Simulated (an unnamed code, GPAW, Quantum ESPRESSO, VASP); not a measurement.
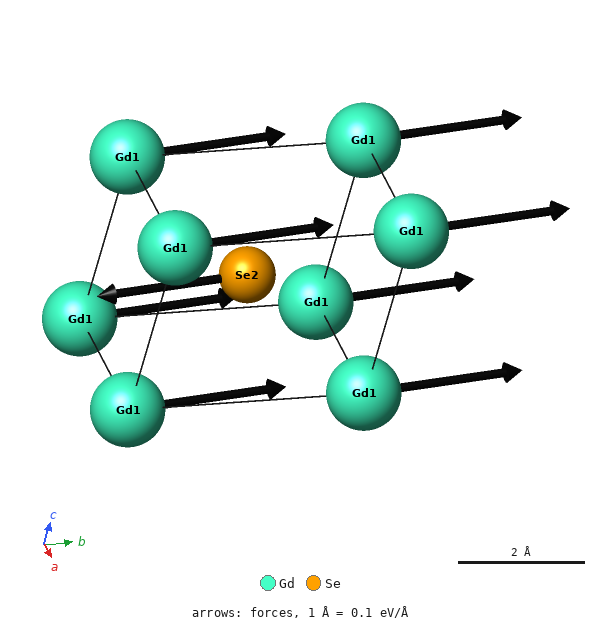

GdSe (2 atoms) with its atoms moved off their places at random, by some hundredths of an ångström. The arrows are the forces from unnamed-code LAPW (all-electron). The parent cell is a structure as deposited in the Crystallography Open Database.

```
Gd Se
1.0
     0.00000    2.88550    2.88550
     2.88550    0.00000    2.88550
     2.88550    2.88550    0.00000
Gd Se
1 1
Direct
  0.00474 0.99135 0.00466
  0.50032 0.49997 0.50285
```

The same cell was run in four programs or potential sets. Alike in all runs: functional PBE; k mesh 8 × 8 × 8 on the run's cell of 2 atoms; occupations fermi-dirac, width 0.05 eV; collinear spin, ferromagnetic start; no spin-orbit coupling. The table gives the Cartesian components of the force on Gd1; with the net force removed, that on Se2 is equal and opposite.

```tsv
program	Fx on Gd1 (eV/Å)	Fy on Gd1 (eV/Å)	Fz on Gd1 (eV/Å)
unnamed-code LAPW (all-electron)	0.142	-0.130	0.087
Quantum ESPRESSO (SSSP 1.3 efficiency)	?	?	?
VASP (PBE potentials, release 64 Gd, Se)	0.142	-0.130	0.088
GPAW (PAW data 1.2.1)	0.142	-0.130	0.087
```

> What does Quantum ESPRESSO (SSSP 1.3 efficiency) give?

(0.142, -0.130, 0.088) eV/Å on Gd1. The medians of the other rows are 0.142, -0.130, 0.087 eV/Å.

> How well do the programs agree?

The size of the force spans 0.211 to 0.212 eV/Å. All rows lie within 0.002 eV/Å of the median force vectors. With one functional throughout, the spread comes from potentials, basis sets and numerical settings, or from slightly different magnetic solutions. Deviations count direction as well as size.

Notes on single rows: unnamed-code LAPW (all-electron): an open f shell can end in a state above the lowest; GPAW (PAW data 1.2.1): one-centre terms of the f shell are cut off.

Caveat: semilocal functionals without U treat localised f shells poorly, and where the shell is open runs can settle in different occupations.

Run times:

- unnamed code: 209 s of wall time on 2 threads of an Arm Neoverse V2, started by `dft run input.yaml --threads 2 --pin off --max-ram 6144MiB --backend cpu --events-out ev --progress --plain --runs-dir out`.
- Quantum ESPRESSO: started by `OMP_NUM_THREADS=1 pw.x -in pw.in > pw.out`.
- VASP: started by `mpirun -np 1 vasp_std > vasp.out`.
- GPAW: started by `OMP_NUM_THREADS=1 python run.py`.

Each time is that of a single run on a shared host, so it is rough. A run may also have computed things that aren't shown. The unnamed code was a development build. Quantum ESPRESSO was version 7.5.
